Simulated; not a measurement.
System: AlN, space group F-43m (No. 216).

Starting cell:
```xyz
2
Lattice="0.0000 2.2016 2.2016 2.2016 0.0000 2.2016 2.2016 2.2016 0.0000" Properties=species:S:1:pos:R:3 pbc="T T T"
Al    0.0000    0.0000    0.0000
N     3.3024    3.3024    3.3024
```

Input of one of the runs behind the figure:
```
crystal:
  lattice:
    - [0.0, 2.2233864142, 2.2233864142]
    - [2.2233864142, 0.0, 2.2233864142]
    - [2.2233864142, 2.2233864142, 0.0]
  atoms:
    - { symbol: Al, position: [0.0, 0.0, 0.0] }
    - { symbol: "N", position: [0.75, 0.75, 0.75] }
basis:
  ecutwfc: 420
kpoints:
  mp_grid: { grid: [10, 10, 10] }
hamiltonian:
  xc: pbe
scf:
  occupations: { method: gaussian, width: 0.02 }
output:
  forces: true
  stress: true
  eigenvalues: true
```

Launched with:
```bash
dft run input.yaml --threads 1 --pin off --max-ram 2560MiB --backend cpu --events-out ev --progress --plain --runs-dir out
```

Computed with an electronic-structure code: third-order Birch-Murnaghan fit to density functional energies at scaled volumes of the given relaxed cell, shape and atoms relaxed at each volume (as far as symmetry leaves them free); energies count from the fitted minimum; plane waves with PAW datasets, Γ-centred k mesh. Level: PBE, no spin polarisation.

| setting | value |
| --- | --- |
| wave cutoff | 420 eV |
| k mesh | 10×10×10 |
| occupations | Gaussian |
| smearing width | 0.02 eV |

Predict the energy above the minimum, pressure and gap on the k mesh against volume. The volume takes the values 10.031, 10.351, 10.671, 10.991, 11.311 Å³/atom.

A third-order Birch–Murnaghan fit gives V0 = 10.67 Å³/atom, B0 = 193 GPa and B′ = 4.1. The energy above the minimum is 25.6 meV/atom at volume 10.031 Å³/atom and 21.0 meV/atom at 11.311 Å³/atom; the lowest computed point is at volume 10.671 Å³/atom (0.0 meV/atom), and no other minimum shows among the points. The pressure falls from 13.45 GPa at volume 10.031 Å³/atom to −10.01 GPa at 11.311 Å³/atom, and changes sign near 10.67 Å³/atom. The gap on the k mesh stays open and runs from 3.345 eV at volume 10.031 Å³/atom to 3.278 eV at 11.311 Å³/atom.

| volume (Å³/atom) | energy above the minimum (meV/atom) | pressure (GPa) | gap on the k mesh (eV) |
| --- | --- | --- | --- |
| 10.031 | 25.6 | 13.45 | 3.345 |
| 10.351 | 6.1 | 6.23 | 3.329 |
| 10.671 | 0.0 | 0.00 | 3.312 |
| 10.991 | 5.5 | −5.38 | 3.294 |
| 11.311 | 21.0 | −10.01 | 3.278 |

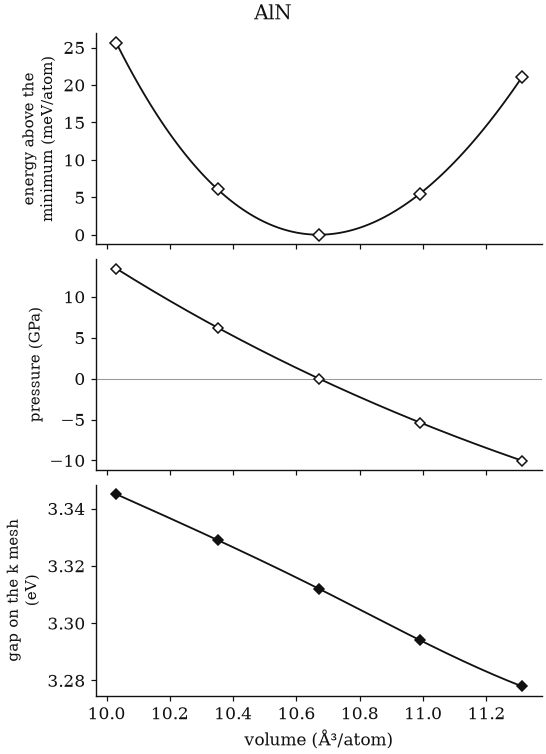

Wall time of the runs with 2 atoms in the input, where recorded: PBE single point (4 runs), 1.2 to 1.3 s each; PBE cell relaxation, 9.6 s. They ran on one thread of Arm Neoverse V1. Each time covers all that its run computed. The hosts were shared, so the times are rough. The program was a development build.
